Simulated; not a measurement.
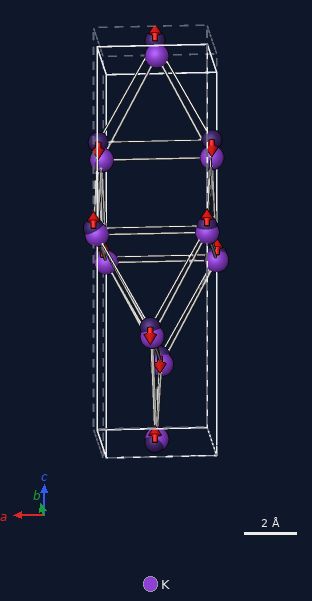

A symmetric starting cell of K, drawn pale, and a changed version of it, drawn solid. The red arrows show how the atoms are displaced (without the part that the change of the cell carries along), magnified 5 times. Besides, the cell is strained by −2.9 % along a, −3.3 % along b, −4.6 % along c (volume −10.4 %). A ball-and-stick model of the conventional cell (2 times the calculation's cell), seen from a free direction. Lengths and directions refer to the drawn axes.

The calculation used DFT PBE, scalar-relativistic, plane waves, PAW. Set-up: plane-wave cutoff 420 eV; k-point mesh 12 × 12 × 12; occupations gaussian; smearing width 0.1 eV; no spin polarisation.

Describe the displacements and the computed response.

Answer. Atoms are displaced by 0.14 Å relative to the cell. No relaxation follows. The starting cell wasn't computed here and needn't be at equilibrium, so the pressure needn't be due to the change alone. The pressure is 0.4 GPa (not all of it need come from the change, since the unchanged cell can be under pressure at this level too). The principal stresses (compression positive) are 0.1 GPa along a and 0.5 GPa across it. The largest forces, 0.17 eV/Å, act on 2 K atoms of the calculation's cell. The forces point straight back along the displacements (cosine −1.00). Among the bonded contacts that change: K–K 4.589 → 4.145 to 4.649 Å, K–K 4.416 → 4.271 to 4.289 Å. The space group (tolerance 0.01 Å) goes from I4_1/amd (No. 141) to Imma (No. 74).

Run time: the PBE single point behind this (2 atoms in its input) took 27 s on one thread (processor not recorded). The program was a development build.
